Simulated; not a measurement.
**A series of single points on NbB2**

System: NbB2 (3 atoms in the cell).
Method: Kohn-Sham DFT of a periodic cell, BLYP with D4, built-in PAW, no spin polarisation.

The 5 runs differ only in the geometry, by an even scaling of the cell at fixed fractional positions. The structure derives from an entry of the Crystallography Open Database.

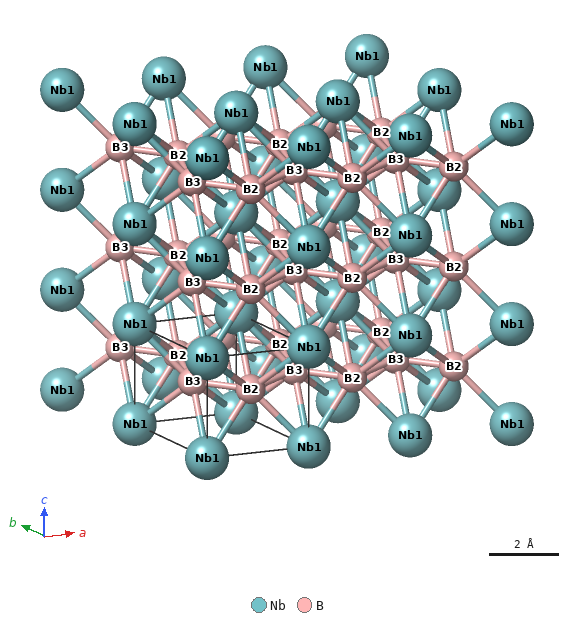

Figure 1. The structure of run 3 (ball-and-stick view of the cell of the calculation, repeated 3 × 2 × 3, seen at an oblique angle; atoms are numbered from 1 in the order of the input).

**Input of run 3**
```yaml
crystal:
  lattice:
    - [3.0652879665, 0.0, 0.0]
    - [-1.5326439833, 2.654617249, 0.0]
    - [0.0, 0.0, 3.283811412]
  atoms:
    - { symbol: Nb, position: [0.0, 0.0, 0.0] }
    - { symbol: B, position: [0.6666666667, 0.3333333333, 0.5] }
    - { symbol: B, position: [0.3333333333, 0.6666666667, 0.5] }
hamiltonian:
  xc: blyp
  pseudopotentials: { kind: paw }
  dispersion: d4
kpoints:
  mp_grid: { grid: [10, 10, 8] }
scf:
  occupations: { method: fermi_dirac, width: 0.05 }
output:
  forces: true
  stress: true
  eigenvalues: true
```

Command:
```bash
dft run input.yaml --threads 2 --pin off --max-ram 5120MiB --backend cpu --events-out ev --progress --plain --runs-dir out
```

Lattice vectors (Å) and fractional positions of run 3:
```
   3.065288    0.000000    0.000000
  -1.532644    2.654617    0.000000
   0.000000    0.000000    3.283811
Nb  0.000000  0.000000  0.000000
B   0.666667  0.333333  0.500000
B   0.333333  0.666667  0.500000
```

Run 4 differs from it as follows:
```diff
-    - [3.0652879665, 0.0, 0.0]
-    - [-1.5326439833, 2.654617249, 0.0]
-    - [0.0, 0.0, 3.283811412]
+    - [3.086, 0.0, 0.0]
+    - [-1.543, 2.6725543961, 0.0]
+    - [0.0, 0.0, 3.306]
```

**Results, with one run withheld**

| run | volume per atom (Å³) | free energy per atom, from the lowest run given (meV) | pressure (GPa) |
| --- | --- | --- | --- |
| 1 | 8.543 | 29.98 | 20.60 |
| 2 | 8.725 | 10.96 | 13.10 |
| 3 | 8.907 | 0.00 | 6.32 |
| 4 | 9.089 | ? | ? |
| 5 | 9.452 | 8.32 | −10.37 |

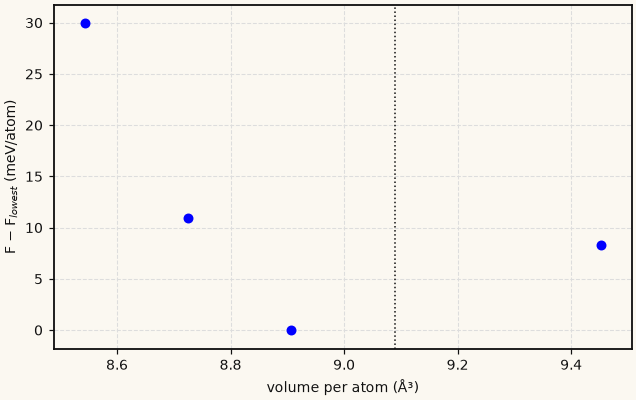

Figure 2. Free energy per atom of the runs given; the dotted line marks run 4.

What should run 4 give?

A quadratic polynomial in V^(−2/3) (the Birch–Murnaghan form), fitted to the 4 runs given, misses them by at most 0.01 meV per atom. With x = V^(−2/3) − 0.23292 Å⁻², it reads F = 0.45851 + 2393.7 x + 3.5171e+05 x² (meV per atom). At run 4 it gives −3.61 meV per atom, and the run itself gives −3.64. The slope of the fit gives a pressure −dF/dV of 0.17 GPa there, and the run prints 0.19 GPa. The fit has its minimum at 9.094 Å³ per atom, where V d²F/dV² gives 290 GPa. Cell shape and fractional positions are held, so this is the stiffness under even scaling; the relaxed bulk modulus wasn't computed.

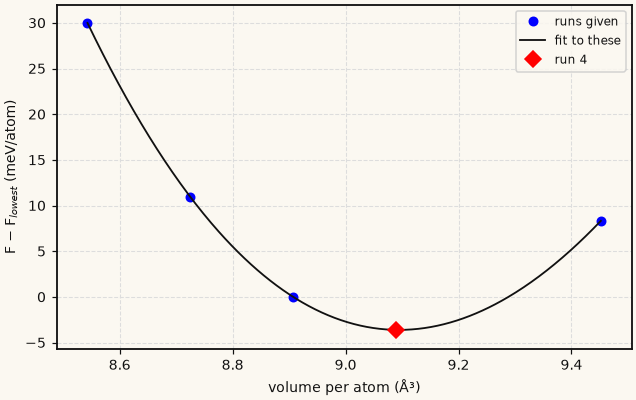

Figure 3. The fit and the withheld run.

**Output, shortened to warnings, some set-up lines, iterations and results (run 4)**
```
Basis set: ecut = 420 eV, 551 PW (Γ), exchange–correlation on 48×48×48 points (8 copies of the dense FFT grid, shifted against one another)
Symmetry: 24 space group operations
k-points: 70 of 800
Initial density: superposition of atomic densities (neutral atoms: chi_scale 0, normalization atom), corrected by the library's trained network
[...]
SCF iter   1: F=—  HF=-4881.560633 eV  |F-HF|=—  |Δ(HF+E_count)|=         —  Δρ=1.24e-2  dr2=4.78e-2  ethr=1.77e-3  ⟨swp⟩=5.8  Hψ=5282  notcnv=0
SCF iter   2: F=—  HF=-4881.551261 eV  |F-HF|=—  |Δ(HF+E_count)|=   9.37e-3  Δρ=8.00e-3  dr2=2.25e-2  ethr=2.51e-4  ⟨swp⟩=2.0  Hψ=1812  notcnv=0  defer=11
SCF iter   3: F=—  HF=-4881.544535 eV  |F-HF|=—  |Δ(HF+E_count)|=   6.73e-3  Δρ=5.18e-4  dr2=3.81e-5  ethr=1.18e-4  ⟨swp⟩=2.1  Hψ=1630  notcnv=0  defer=11
SCF iter   4: F=—  HF=-4881.544543 eV  |F-HF|=—  |Δ(HF+E_count)|=   7.46e-6  Δρ=1.52e-4  dr2=5.89e-6  ethr=2.00e-7  ⟨swp⟩=2.0  Hψ=1608  notcnv=0  defer=11
SCF iter   5: F=—  HF=-4881.544544 eV  |F-HF|=—  |Δ(HF+E_count)|=   1.23e-6  Δρ=2.45e-5  dr2=1.03e-7  ethr=3.10e-8  ⟨swp⟩=2.3  Hψ=1424  notcnv=0  defer=11
SCF iter   6: F=-4881.544544 eV  HF=-4881.544544 eV  |F-HF|=3.11e-9  |Δ(HF+E_count)|=   5.92e-8  Δρ=5.87e-6  dr2=3.71e-9  ethr=5.26e-10  ⟨swp⟩=4.7  Hψ=3256  notcnv=0
SCF 1 converged in 6 iterations: F = -4881.544544 eV  dr2 = 3.71e-9
SCF converged after 6 iterations
Free energy (F): -4881.544544 eV
Harris-Foulkes:  -4881.544544 eV  (|F-HF|=3.11e-9)
Internal energy: -4881.534712 eV  (E = F + TS)
E sigma→0 (E₀):  -4881.539628 eV
Entropy (-TS):   -0.009832 eV (-3.277 meV/atom)
Fermi energy:    19.190237 eV
--- Per-component energies (eV) ---
  E_band       = -5.512546
  E_kinetic    = 501.363049
  E_local      = -703.470953  (includes V_loc(G=0)·N_el)
  E_nonlocal   = 142.681021
  E_hartree    = 226.947580
  E_xc         = -237.764769
  E_vxc        = -286.744810  (∫ρ·V_xc dr)
  E_paw        = -3249.757144  (= ΣΔE_a)
  E_vpaw       = -113.235586  (= ΣTr[D̂ρ^β])
  E_aug_tail   = 0.000006  (compensation charges beyond the density's cutoff)
  E_ewald      = -1559.406015
  E_disp       = -2.215818  (pairwise vdW)
  E_core_change = 0.088332  (= ΣΔE_core)
  E_smearing   = -0.009832  (= −TS)
  E_closure    = 0.000000  (closes the sum)
  Σ components = -4881.544544   (vs F -4881.544544, Δ=0.00e0)
--- Forces (eV/Å), atoms counted from 1 ---
  atom   1  Nb     0.00000000    -0.00000000     0.00000000
  atom   2  B      0.00000000     0.00000000     0.00000000
  atom   3  B     -0.00000000    -0.00000000    -0.00000000
  max |Σ_I F_I| component: 1.48e-31 eV/Å
--- Stress (GPa, compression-positive) ---
       -0.293156      -0.000000      -0.000000
       -0.000000      -0.293156      -0.000000
       -0.000000      -0.000000       1.154179
  P = ⅓ Tr σ = 0.1893 GPa (1.893 kbar)
```

Notes: Points of doubt noted for this run: forces on files of another functional.

Timing: 5 timed runs behind this (BLYP+D4 single point; inputs of 3 atoms) needed 2 s of wall time each, on 2 threads of Arm Neoverse N1. The hosts were shared with other jobs. The program was a development build.
